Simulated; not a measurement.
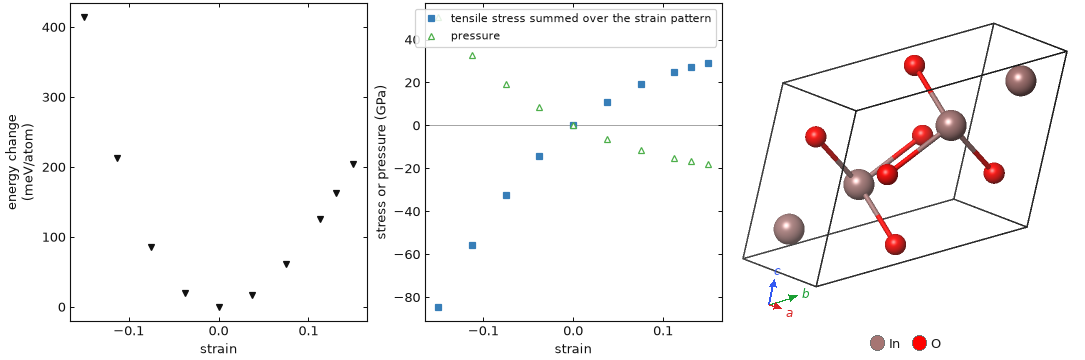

The figure shows the energy change, tensile stress summed over the strain pattern and pressure against strain for In₂O₃, space group R-3c (No. 167). The cell is drawn beside the plot.

Structure:
```yaml
crystal:
  lattice:
    - [2.73089, 1.57668, 4.79072]
    - [-2.73089, 1.57668, 4.79072]
    - [0.00000, -3.15336, 4.79072]
  atoms:
    - { symbol: In, position: [0.35768, 0.35768, 0.35768] }
    - { symbol: In, position: [0.14232, 0.14232, 0.14232] }
    - { symbol: In, position: [0.64232, 0.64232, 0.64232] }
    - { symbol: In, position: [0.85768, 0.85768, 0.85768] }
    - { symbol: O, position: [0.54553, 0.95447, 0.25000] }
    - { symbol: O, position: [0.25000, 0.54553, 0.95447] }
    - { symbol: O, position: [0.95447, 0.25000, 0.54553] }
    - { symbol: O, position: [0.45447, 0.04553, 0.75000] }
    - { symbol: O, position: [0.75000, 0.45447, 0.04553] }
    - { symbol: O, position: [0.04553, 0.75000, 0.45447] }
```

How it was computed, with an electronic-structure code: homogeneous strain of a crystal along one Voigt pattern with engineering shear, fractional coordinates fixed, by plane-wave density functional theory with PAW datasets, free energies less that of the undisturbed cell, pressure positive in compression; scalar-relativistic. Level: LDA, no spin polarisation.

wave cutoff 420 eV; k mesh 6×6×6; occupations Gaussian; smearing width 0.05 eV; k shift (0, 0, 0) (mesh steps); start relaxed; strain pattern (0, 1, 0, 0, 0, 0) (xx yy zz yz xz xy with engineering shear).

Is the given structure stable along this path?

Answer. Yes: the energy rises on both sides of the starting structure, which is therefore a minimum along this path.

What does the tensile stress summed over the strain pattern do across the range?

Answer. It rises from −85 GPa at strain −0.1500 to 29 GPa at 0.1500, and changes sign near 0.000.

What does the pressure do across the range?

Answer. It falls from 50.3 GPa at strain −0.1500 to −18.0 GPa at 0.1500, and changes sign near 0.000.

Which elastic constant follows from the slope of the stress, and how large is it?

Answer. The slope of stress against strain at the start, which at zero pressure is the clamped-ion constant C22, is 332 GPa.

Time and hardware: 10 of the runs behind this (LDA single point; inputs of 10 atoms) took 23 to 38 s of wall time each (median 32 s), on 2 threads of Intel Xeon at 2.5 GHz (Skylake/Cascade Lake). Launch command: `dft run input.yaml --threads 2 --pin off --max-ram 5120MiB --backend cpu --events-out ev --progress --plain --runs-dir out`. The hosts were shared, and the program was a development build.
